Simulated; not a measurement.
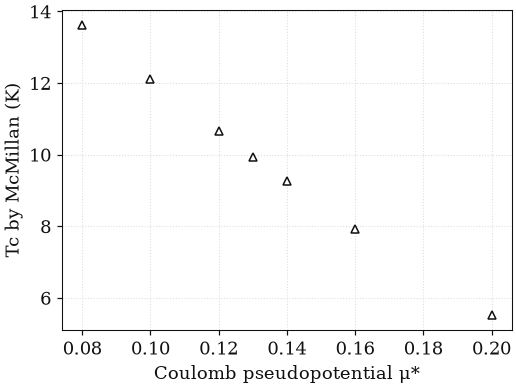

The figure shows the Tc by McMillan against Coulomb pseudopotential μ*.

Calculation: plane-wave density functional theory, PAW datasets, Methfessel-Paxton smearing 0.2 eV: electron-phonon coupling from a displaced supercell and closed forms of the transition temperature against the Coulomb pseudopotential; spin fluctuations left out. Level: PBE, no spin polarisation.

### For which of these solids was it computed?
A. TaC, Fm-3m (No. 225), 11.2 Å³/atom
B. ZnCu, Pm-3m (No. 221), 13.0 Å³/atom
C. SnAs, Fm-3m (No. 225), 24.4 Å³/atom

A, TaC: Tc by McMillan from 5.51 K to 13.62 K. The others give: ZnCu, Tc by McMillan from 0.00 K to 0.19 K; SnAs, Tc by McMillan from 0.42 K to 3.29 K.

For SnAs, limits of the calculation: no spin-orbit coupling, which matters for these elements; not converged in the fine mesh; small supercell, couplings not converged in it.

For TaC, limits of the calculation: no spin-orbit coupling, which matters for these elements; small supercell, couplings not converged in it.

For ZnCu, limits of the calculation: not converged in the fine mesh; small supercell, couplings not converged in it.

Run times: 3 timed runs behind this (PBE phonon) needed 2 to 3 min of wall time each, on 8 threads of Intel Xeon at 2.5 GHz (Skylake/Cascade Lake). Launch command: `dft run input.yaml --threads 8 --pin off --max-ram 15360MiB --backend cpu --events-out ev --progress --plain --runs-dir out`. The hosts were shared with other jobs. The program was a development build.
